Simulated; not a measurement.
Run report: MoSe2, geometry relaxation (part 2 of 3)

The same run, continued: MoSe2 (slab, 12 atoms in the cell); DFT PBE+D3(BJ), scalar-relativistic, plane waves, PAW, no spin polarisation; cutoff 420 eV, 3×3×1 k-mesh, Gaussian smearing of 0.05 eV. The structure derives from an entry of the Crystallography Open Database. The input holds or restrains some coordinates. It belongs to a series of runs on one base structure; here: clean slab, lower planes held.

Geometry of the input (Å; fractional positions):
```
6.5654  0.0000  0.0000
-3.2827  5.6858  0.0000
0.0000  0.0000  19.3416
Se 0.6667  0.3333  0.4136
Se 0.6667  0.8333  0.4136
Se 0.1667  0.3333  0.4136
Se 0.1667  0.8333  0.4136
Mo 0.5000  0.5000  0.4999
Mo 0.5000  0.0000  0.4999
Mo -0.0000  0.5000  0.4999
Mo 0.0000  0.0000  0.4999
Se 0.6667  0.3333  0.5864
Se 0.6667  0.8333  0.5864
Se 0.1667  0.3333  0.5864
Se 0.1667  0.8333  0.5864
```

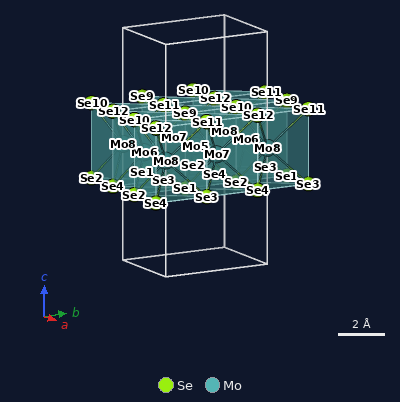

*The geometry at step 3 of the log (polyhedral view of the cell of the calculation, with the vacuum cut short, seen slightly off an axis; polyhedra are completed across the faces of the cell; atoms are numbered from 1 in the order of the input).*

### Log, continued
```
SCF iter   1: F=—  HF=-63589.031205 eV  |F-HF|=—  |Δ(HF+E_count)|=         —  Δρ=7.72e-4  dr2=4.42e-3  ethr=2.56e-6  p=-0.000 e·Å  D=-8.14e-6 V/Å  ΔV_dip=0.00 eV  dr2_dipole=1.37e-4  V_vac-E_F(+/−)=4.49/4.49 eV  ⟨swp⟩=2.0  Hψ=887  notcnv=0  defer=42
efield: sawtooth ramp at fractional position 0.9800 (handed on by an earlier solve), width 0.0400; the density the first Hamiltonian is built on has a dipole p = -0.000 e·Å; the dipole correction subtracts the counter field D = -8.14e-6 V/Å, which shifts the + side's vacuum level by +0.00 eV against the − side's; the planar-averaged density in the ramp window peaks in size at 1.6e-5 e/Å³
preconditioner: auto → Resta (q_TF=auto, 2.172 Å⁻¹)  ε∞=3.1  [insulator: Δε(μ)=1.561 eV  Ē_g=8.177 eV  σ=0.050 eV  W_gap=1.00  n_scr=120 (ndim 8)  ℏωp=11.7 eV  f_vac=0.651  D(μ)=0.00/eV (n_scr^D=0)  ε∞_Penn≈3.1  vacuum switching on, ρ_ref=4.8e-3 e/Å³]
SCF iter   2: F=—  HF=-63589.030833 eV  |F-HF|=—  |Δ(HF+E_count)|=   3.72e-4  Δρ=4.48e-4  dr2=2.93e-3  ethr=2.40e-6  p=-0.005 e·Å  D=-1.34e-3 V/Å  ΔV_dip=0.03 eV  dr2_dipole=2.68e-4  V_vac-E_F(+/−)=4.52/4.49 eV  ⟨swp⟩=2.0  Hψ=375  notcnv=0  defer=42
SCF iter   3: F=—  HF=-63589.030564 eV  |F-HF|=—  |Δ(HF+E_count)|=   2.69e-4  Δρ=3.00e-4  dr2=8.48e-4  ethr=1.59e-6  p=0.000 e·Å  D=1.84e-6 V/Å  ΔV_dip=-0.00 eV  dr2_dipole=6.60e-5  V_vac-E_F(+/−)=4.49/4.49 eV  ⟨swp⟩=2.0  Hψ=371  notcnv=0  defer=42
SCF iter   4: F=—  HF=-63589.030500 eV  |F-HF|=—  |Δ(HF+E_count)|=   6.33e-5  Δρ=1.42e-4  dr2=1.99e-4  ethr=4.61e-7  p=-0.001 e·Å  D=-3.46e-4 V/Å  ΔV_dip=0.01 eV  dr2_dipole=3.54e-6  V_vac-E_F(+/−)=4.49/4.48 eV  ⟨swp⟩=2.0  Hψ=382  notcnv=0  defer=42
SCF iter   5: F=—  HF=-63589.030482 eV  |F-HF|=—  |Δ(HF+E_count)|=   1.78e-5  Δρ=4.80e-5  dr2=2.21e-5  ethr=1.08e-7  p=-0.000 e·Å  D=-1.21e-4 V/Å  ΔV_dip=0.00 eV  dr2_dipole=2.77e-6  V_vac-E_F(+/−)=4.49/4.49 eV  ⟨swp⟩=2.0  Hψ=379  notcnv=0  defer=42
SCF iter   6: F=—  HF=-63589.030345 eV  |F-HF|=—  |Δ(HF+E_count)|=   1.37e-4  Δρ=1.38e-5  dr2=1.68e-6  ethr=1.20e-8  p=-0.001 e·Å  D=-1.31e-4 V/Å  ΔV_dip=0.00 eV  dr2_dipole=5.98e-9  V_vac-E_F(+/−)=4.49/4.49 eV  ⟨swp⟩=2.0  Hψ=378  notcnv=0  defer=42
SCF iter   7: F=—  HF=-63589.030345 eV  |F-HF|=—  |Δ(HF+E_count)|=   1.08e-7  Δρ=3.92e-6  dr2=3.85e-7  ethr=9.11e-10  p=-0.000 e·Å  D=-8.88e-5 V/Å  ΔV_dip=0.00 eV  dr2_dipole=2.06e-8  V_vac-E_F(+/−)=4.49/4.49 eV  ⟨swp⟩=2.0  Hψ=403  notcnv=0  defer=42
iter 8 did not close the SCF: its close was put off until two iterations running show no level that it waits for move by more than its bar (scf_convergence_deferred on its scf_iter line)
SCF iter   8: F=-63589.030345 eV  HF=-63589.030345 eV  |F-HF|=2.18e-8  |Δ(HF+E_count)|=   3.64e-8  Δρ=9.26e-7  dr2=1.52e-8  ethr=5.43e-11  p=-0.000 e·Å  D=-7.78e-5 V/Å  ΔV_dip=0.00 eV  dr2_dipole=1.32e-11  V_vac-E_F(+/−)=4.49/4.49 eV  ⟨swp⟩=17.0  Hψ=2589  notcnv=0
iter 9 did not close the SCF: its close was put off until two iterations running show no level that it waits for move by more than its bar (scf_convergence_deferred on its scf_iter line)
SCF iter   9: F=-63589.030345 eV  HF=-63589.030345 eV  |F-HF|=2.11e-10  |Δ(HF+E_count)|=   2.30e-8  Δρ=3.60e-7  dr2=3.78e-9  ethr=8.25e-12  p=-0.000 e·Å  D=-7.05e-5 V/Å  ΔV_dip=0.00 eV  dr2_dipole=6.45e-10  V_vac-E_F(+/−)=4.49/4.49 eV  ⟨swp⟩=9.0  Hψ=2110  notcnv=0
SCF iter  10: F=-63589.030345 eV  HF=-63589.030345 eV  |F-HF|=4.15e-10  |Δ(HF+E_count)|=   3.20e-9  Δρ=8.18e-8  dr2=1.48e-10  ethr=2.05e-12  p=-0.000 e·Å  D=-6.86e-5 V/Å  ΔV_dip=0.00 eV  dr2_dipole=3.43e-11  V_vac-E_F(+/−)=4.49/4.49 eV  ⟨swp⟩=7.3  Hψ=1862  notcnv=0
SCF 2 converged in 10 iterations: F = -63589.030345 eV  dr2 = 1.48e-10
  greatest PAW one-centre occupation: 1.000 electrons in one spin orbital (limit 2), on the Se atom at site 11 (counted from 0), in its partial waves of l = 2
relax step   2: F+E_penalty+E_count = -63589.03034519 eV  Δ(F+E_penalty+E_count) = +9.987e-5 eV  max|allowed force component| = 6.523e-2 eV/Å  Δτ_max = 0.0176 Å  (10 SCF iters, rejected (line search))
SCF iter   1: F=—  HF=-63589.031366 eV  |F-HF|=—  |Δ(HF+E_count)|=         —  Δρ=7.67e-4  dr2=4.35e-3  ethr=2.40e-5  p=-0.000 e·Å  D=-6.72e-5 V/Å  ΔV_dip=0.00 eV  dr2_dipole=1.88e-4  V_vac-E_F(+/−)=4.51/4.51 eV  ⟨swp⟩=2.0  Hψ=531  notcnv=0  defer=42
efield: sawtooth ramp at fractional position 0.9800 (handed on by an earlier solve), width 0.0400; the density the first Hamiltonian is built on has a dipole p = -0.000 e·Å; the dipole correction subtracts the counter field D = -6.72e-5 V/Å, which shifts the + side's vacuum level by +0.00 eV against the − side's; the planar-averaged density in the ramp window peaks in size at 1.8e-5 e/Å³
preconditioner: auto → Resta (q_TF=auto, 2.172 Å⁻¹)  ε∞=3.0  [insulator: Δε(μ)=1.544 eV  Ē_g=8.200 eV  σ=0.050 eV  W_gap=1.00  n_scr=120 (ndim 8)  ℏωp=11.7 eV  f_vac=0.652  D(μ)=0.00/eV (n_scr^D=0)  ε∞_Penn≈3.0  vacuum switching on, ρ_ref=4.9e-3 e/Å³]
SCF iter   2: F=—  HF=-63589.030979 eV  |F-HF|=—  |Δ(HF+E_count)|=   3.87e-4  Δρ=4.35e-4  dr2=2.86e-3  ethr=2.36e-6  p=0.006 e·Å  D=1.51e-3 V/Å  ΔV_dip=-0.03 eV  dr2_dipole=3.30e-4  V_vac-E_F(+/−)=4.48/4.51 eV  ⟨swp⟩=2.0  Hψ=468  notcnv=0  defer=42
SCF iter   3: F=—  HF=-63589.030724 eV  |F-HF|=—  |Δ(HF+E_count)|=   2.55e-4  Δρ=2.99e-4  dr2=8.69e-4  ethr=1.55e-6  p=0.000 e·Å  D=9.61e-6 V/Å  ΔV_dip=-0.00 eV  dr2_dipole=8.17e-5  V_vac-E_F(+/−)=4.51/4.51 eV  ⟨swp⟩=2.0  Hψ=371  notcnv=0  defer=42
SCF iter   4: F=—  HF=-63589.030669 eV  |F-HF|=—  |Δ(HF+E_count)|=   5.47e-5  Δρ=1.42e-4  dr2=1.93e-4  ethr=4.72e-7  p=0.001 e·Å  D=3.57e-4 V/Å  ΔV_dip=-0.01 eV  dr2_dipole=8.25e-7  V_vac-E_F(+/−)=4.51/4.51 eV  ⟨swp⟩=2.0  Hψ=344  notcnv=0  defer=42
SCF iter   5: F=—  HF=-63589.030658 eV  |F-HF|=—  |Δ(HF+E_count)|=   1.13e-5  Δρ=4.63e-5  dr2=2.08e-5  ethr=1.05e-7  p=0.001 e·Å  D=1.76e-4 V/Å  ΔV_dip=-0.00 eV  dr2_dipole=2.39e-6  V_vac-E_F(+/−)=4.51/4.51 eV  ⟨swp⟩=2.0  Hψ=389  notcnv=0  defer=42
SCF iter   6: F=—  HF=-63589.030464 eV  |F-HF|=—  |Δ(HF+E_count)|=   1.93e-4  Δρ=1.36e-5  dr2=1.82e-6  ethr=1.13e-8  p=0.001 e·Å  D=1.74e-4 V/Å  ΔV_dip=-0.00 eV  dr2_dipole=5.61e-10  V_vac-E_F(+/−)=4.51/4.51 eV  ⟨swp⟩=2.0  Hψ=387  notcnv=0  defer=42
SCF iter   7: F=—  HF=-63589.030464 eV  |F-HF|=—  |Δ(HF+E_count)|=   8.51e-8  Δρ=4.29e-6  dr2=4.66e-7  ethr=9.87e-10  p=0.001 e·Å  D=1.32e-4 V/Å  ΔV_dip=-0.00 eV  dr2_dipole=1.75e-8  V_vac-E_F(+/−)=4.51/4.51 eV  ⟨swp⟩=2.3  Hψ=383  notcnv=0  defer=42
SCF iter   8: F=-63589.030464 eV  HF=-63589.030464 eV  |F-HF|=1.89e-8  |Δ(HF+E_count)|=   2.49e-8  Δρ=1.02e-6  dr2=2.18e-8  ethr=5.43e-11  p=0.000 e·Å  D=1.21e-4 V/Å  ΔV_dip=-0.00 eV  dr2_dipole=7.20e-12  V_vac-E_F(+/−)=4.51/4.51 eV  ⟨swp⟩=15.3  Hψ=2710  notcnv=0
SCF 3 converged in 8 iterations: F = -63589.030464 eV  dr2 = 2.18e-8
relax step   3: F+E_penalty+E_count = -63589.03046429 eV  Δ(F+E_penalty+E_count) = -1.923e-5 eV  max|allowed force component| = 5.565e-2 eV/Å  Δτ_max = 0.0000 Å  (8 SCF iters, accepted)
SCF iter   1: F=—  HF=-63589.031237 eV  |F-HF|=—  |Δ(HF+E_count)|=         —  Δρ=7.76e-4  dr2=4.57e-3  ethr=2.38e-5  p=0.000 e·Å  D=1.19e-4 V/Å  ΔV_dip=-0.00 eV  dr2_dipole=2.05e-4  V_vac-E_F(+/−)=4.48/4.49 eV  ⟨swp⟩=2.0  Hψ=531  notcnv=0  defer=42
efield: sawtooth ramp at fractional position 0.9800 (handed on by an earlier solve), width 0.0400; the density the first Hamiltonian is built on has a dipole p = 0.000 e·Å; the dipole correction subtracts the counter field D = 1.19e-4 V/Å, which shifts the + side's vacuum level by -0.00 eV against the − side's; the planar-averaged density in the ramp window peaks in size at 1.6e-5 e/Å³
SCF iter   2: F=—  HF=-63589.030852 eV  |F-HF|=—  |Δ(HF+E_count)|=   3.85e-4  Δρ=4.48e-4  dr2=3.23e-3  ethr=2.49e-6  p=-0.006 e·Å  D=-1.53e-3 V/Å  ΔV_dip=0.03 eV  dr2_dipole=3.76e-4  V_vac-E_F(+/−)=4.52/4.49 eV  ⟨swp⟩=2.0  Hψ=464  notcnv=0  defer=42
SCF iter   3: F=—  HF=-63589.030557 eV  |F-HF|=—  |Δ(HF+E_count)|=   2.95e-4  Δρ=3.04e-4  dr2=8.45e-4  ethr=1.76e-6  p=0.000 e·Å  D=5.45e-6 V/Å  ΔV_dip=-0.00 eV  dr2_dipole=7.63e-5  V_vac-E_F(+/−)=4.49/4.49 eV  ⟨swp⟩=2.0  Hψ=373  notcnv=0  defer=42
SCF iter   4: F=—  HF=-63589.030502 eV  |F-HF|=—  |Δ(HF+E_count)|=   5.52e-5  Δρ=1.44e-4  dr2=2.00e-4  ethr=4.59e-7  p=-0.001 e·Å  D=-3.40e-4 V/Å  ΔV_dip=0.01 eV  dr2_dipole=1.92e-6  V_vac-E_F(+/−)=4.49/4.48 eV  ⟨swp⟩=2.0  Hψ=350  notcnv=0  defer=42
SCF iter   5: F=—  HF=-63589.030476 eV  |F-HF|=—  |Δ(HF+E_count)|=   2.55e-5  Δρ=4.73e-5  dr2=2.00e-5  ethr=1.08e-7  p=-0.001 e·Å  D=-1.44e-4 V/Å  ΔV_dip=0.00 eV  dr2_dipole=2.17e-6  V_vac-E_F(+/−)=4.49/4.49 eV  ⟨swp⟩=2.0  Hψ=389  notcnv=0  defer=42
SCF iter   6: F=—  HF=-63589.030331 eV  |F-HF|=—  |Δ(HF+E_count)|=   1.45e-4  Δρ=1.37e-5  dr2=1.80e-6  ethr=1.09e-8  p=-0.001 e·Å  D=-1.38e-4 V/Å  ΔV_dip=0.00 eV  dr2_dipole=3.31e-9  V_vac-E_F(+/−)=4.49/4.49 eV  ⟨swp⟩=2.0  Hψ=387  notcnv=0  defer=42
SCF iter   7: F=—  HF=-63589.030331 eV  |F-HF|=—  |Δ(HF+E_count)|=   1.05e-7  Δρ=4.12e-6  dr2=4.15e-7  ethr=9.78e-10  p=-0.000 e·Å  D=-9.51e-5 V/Å  ΔV_dip=0.00 eV  dr2_dipole=1.53e-8  V_vac-E_F(+/−)=4.49/4.49 eV  ⟨swp⟩=2.3  Hψ=383  notcnv=0  defer=42
SCF iter   8: F=-63589.030331 eV  HF=-63589.030331 eV  |F-HF|=2.29e-8  |Δ(HF+E_count)|=   3.55e-8  Δρ=9.58e-7  dr2=1.69e-8  ethr=5.43e-11  p=-0.000 e·Å  D=-8.33e-5 V/Å  ΔV_dip=0.00 eV  dr2_dipole=9.31e-12  V_vac-E_F(+/−)=4.49/4.49 eV  ⟨swp⟩=16.7  Hψ=2568  notcnv=0
SCF 4 converged in 8 iterations: F = -63589.030331 eV  dr2 = 1.69e-8
relax step   4: F+E_penalty+E_count = -63589.03033136 eV  Δ(F+E_penalty+E_count) = +1.329e-4 eV  max|allowed force component| = 6.480e-2 eV/Å  Δτ_max = 0.0176 Å  (8 SCF iters, rejected (line search))
SCF iter   1: F=—  HF=-63589.032081 eV  |F-HF|=—  |Δ(HF+E_count)|=         —  Δρ=3.95e-4  dr2=1.16e-3  ethr=6.60e-6  p=-0.000 e·Å  D=-8.26e-5 V/Å  ΔV_dip=0.00 eV  dr2_dipole=4.75e-5  V_vac-E_F(+/−)=4.50/4.50 eV  ⟨swp⟩=2.0  Hψ=531  notcnv=0  defer=42
efield: sawtooth ramp at fractional position 0.9800 (handed on by an earlier solve), width 0.0400; the density the first Hamiltonian is built on has a dipole p = -0.000 e·Å; the dipole correction subtracts the counter field D = -8.26e-5 V/Å, which shifts the + side's vacuum level by +0.00 eV against the − side's; the planar-averaged density in the ramp window peaks in size at 1.8e-5 e/Å³
preconditioner: auto → Resta (q_TF=auto, 2.172 Å⁻¹)  ε∞=3.1  [insulator: Δε(μ)=1.551 eV  Ē_g=8.187 eV  σ=0.050 eV  W_gap=1.00  n_scr=120 (ndim 8)  ℏωp=11.7 eV  f_vac=0.652  D(μ)=0.00/eV (n_scr^D=0)  ε∞_Penn≈3.1  vacuum switching on, ρ_ref=4.9e-3 e/Å³]
SCF iter   2: F=—  HF=-63589.031981 eV  |F-HF|=—  |Δ(HF+E_count)|=   9.93e-5  Δρ=2.26e-4  dr2=7.74e-4  ethr=6.30e-7  p=0.003 e·Å  D=7.09e-4 V/Å  ΔV_dip=-0.01 eV  dr2_dipole=8.42e-5  V_vac-E_F(+/−)=4.48/4.50 eV  ⟨swp⟩=2.0  Hψ=465  notcnv=0  defer=42
SCF iter   3: F=—  HF=-63589.031916 eV  |F-HF|=—  |Δ(HF+E_count)|=   6.55e-5  Δρ=1.54e-4  dr2=2.25e-4  ethr=4.21e-7  p=-0.000 e·Å  D=-3.95e-5 V/Å  ΔV_dip=0.00 eV  dr2_dipole=1.99e-5  V_vac-E_F(+/−)=4.50/4.50 eV  ⟨swp⟩=2.0  Hψ=375  notcnv=0  defer=42
SCF iter   4: F=—  HF=-63589.031903 eV  |F-HF|=—  |Δ(HF+E_count)|=   1.31e-5  Δρ=7.31e-5  dr2=5.10e-5  ethr=1.22e-7  p=0.001 e·Å  D=1.36e-4 V/Å  ΔV_dip=-0.00 eV  dr2_dipole=3.65e-7  V_vac-E_F(+/−)=4.50/4.50 eV  ⟨swp⟩=2.0  Hψ=344  notcnv=0  defer=42
SCF iter   5: F=—  HF=-63589.031722 eV  |F-HF|=—  |Δ(HF+E_count)|=   1.81e-4  Δρ=2.39e-5  dr2=5.48e-6  ethr=2.77e-8  p=0.000 e·Å  D=3.71e-5 V/Å  ΔV_dip=-0.00 eV  dr2_dipole=6.38e-7  V_vac-E_F(+/−)=4.50/4.50 eV  ⟨swp⟩=2.0  Hψ=389  notcnv=0  defer=42
SCF iter   6: F=—  HF=-63589.031722 eV  |F-HF|=—  |Δ(HF+E_count)|=   6.66e-8  Δρ=7.05e-6  dr2=4.81e-7  ethr=2.98e-9  p=0.000 e·Å  D=3.65e-5 V/Å  ΔV_dip=-0.00 eV  dr2_dipole=4.27e-10  V_vac-E_F(+/−)=4.50/4.50 eV  ⟨swp⟩=2.0  Hψ=387  notcnv=0  defer=42
SCF iter   7: F=—  HF=-63589.031722 eV  |F-HF|=—  |Δ(HF+E_count)|=   7.42e-8  Δρ=2.17e-6  dr2=1.21e-7  ethr=2.61e-10  p=0.000 e·Å  D=1.47e-5 V/Å  ΔV_dip=-0.00 eV  dr2_dipole=5.03e-9  V_vac-E_F(+/−)=4.50/4.50 eV  ⟨swp⟩=2.3  Hψ=383  notcnv=0  defer=42
SCF iter   8: F=-63589.031722 eV  HF=-63589.031722 eV  |F-HF|=1.01e-8  |Δ(HF+E_count)|=   1.73e-8  Δρ=5.09e-7  dr2=5.23e-9  ethr=5.43e-11  p=0.000 e·Å  D=9.18e-6 V/Å  ΔV_dip=-0.00 eV  dr2_dipole=1.23e-13  V_vac-E_F(+/−)=4.50/4.50 eV  ⟨swp⟩=15.3  Hψ=2439  notcnv=0
SCF 5 converged in 8 iterations: F = -63589.031722 eV  dr2 = 5.23e-9
```

Time and hardware: a run of the PBE+D3(BJ) relaxation behind this (12 atoms in its input) needed 35 s of wall time on 4 threads of Arm Neoverse V1, with a peak memory of 1.3 GiB. The command was `dft run input.yaml --threads 4 --pin off --max-ram 10240MiB --backend cpu --events-out ev --progress --plain --runs-dir out`. The host was shared, and the program was a development build.
